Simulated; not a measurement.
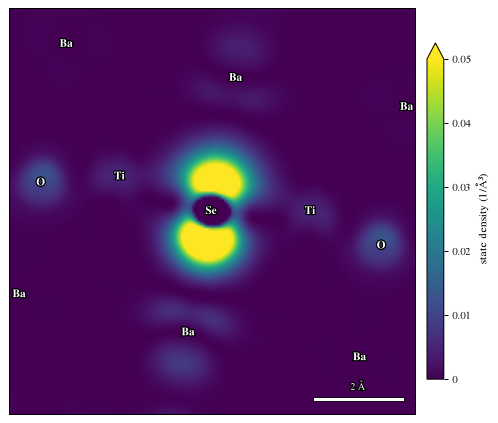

Figure 1: Se on an oxygen site in BaTiO3 (40-site supercell, relaxed). Density of the Kohn–Sham states between −1.33 and −0.72 eV from the Fermi level (set midway between the highest filled and lowest empty level), scaled to one electron: a map on a plane through the defect site (centre) and two of its neighbours; periodic copies of the defect may show near the edges.

Host space group Amm2; k mesh 2×2×2, Gaussian smearing of 0.05 eV; spin-polarised. Periodic copies of the defect are only 8.0 Å apart, so its states may overlap. The defect started at one place with small seeded moments; other sites and spin states weren't tried.

Level of theory: DFT PBE, scalar-relativistic, plane waves, PAW.

Core electrons are frozen (PAW), so the fields are smoothed inside the atomic spheres.

Question: Describe this state.

Answer: The summed density of these states is localised: about 80 % of it stands above the even share that like atoms far from the site hold, and about 85 % lies on the 15 atoms within 3.2 Å of the site, out of 40. The largest shares are on the Se atom at the site (45 %).
- Shares are sums over atomic cells sized by the Bader volumes.
- Projected on a minimal set of atomic orbitals, a measure other than the cells, its character is Se 4p (50 %) and O 2p (40 %).
- The window holds 4 spin-orbitals, filled.
- The perfect supercell's gap on this k mesh is 1.9 eV (semilocal functionals narrow gaps, and a coarse mesh can miss the band edges).

Cost: 4 timed runs behind this (inputs of 40 atoms) needed 9.7 s to 5.3 min of wall time each, on 4 threads of Arm Neoverse V2. Launch command: `dft run input.yaml --threads 4 --pin off --max-ram 10240MiB --backend cpu --events-out ev --progress --plain --runs-dir out`. The hosts were shared, and the program was a development build.
